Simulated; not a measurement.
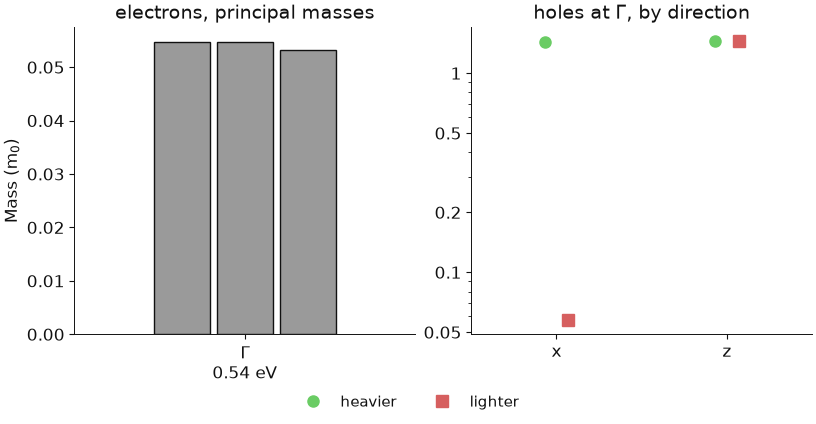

Effective masses at the band extrema of wurtzite CdSe, space group P6_3mc, 4 atoms in the cell, in a cell relaxed beforehand (a = 4.301 Å, c = 7.023 Å (hexagonal axes)), in units of the free-electron mass, from finite differences of the levels. Left, the three principal masses of each conduction valley, with its energy above the valence top; right, the masses of the bands that meet at the valence top.

PBEsol, built-in PAW set, no spin polarisation, no spin-orbit coupling, 6×6×4 k mesh, 420 eV cutoff, fixed occupations.

### What are the masses of the lowest valley?

It lies at Γ, 0.54 eV above the valence top, and is isotropic within 3 % with m* = 0.0543.

### How do the hole masses depend on direction?

Along x (in the plane) 1.43 and 0.0574; along z (along c) 1.45 and 1.45.

Not shown: a further valence band at Γ, 0.054 eV under the top. Spin-orbit coupling would mix bands so close.

Spin-orbit coupling is left out, which matters for Se. The PAW data sets were made with another functional. LDA, GGA and most meta-GGA functionals understate gaps. Without spin-orbit coupling the bands that meet at the top aren't the heavy and light holes of experiment. An understated gap makes light masses too light.

Run time: the run behind this (4 atoms in its input) took 4.4 s on 2 threads of AMD EPYC 9R45 (Zen 5), with a peak memory of 0.44 GiB. Command: `dft run input.yaml --threads 2 --pin off --max-ram 6144MiB --backend cpu --events-out ev --progress --plain --runs-dir out`. The host was shared, so the time is rough. The program was a development build.
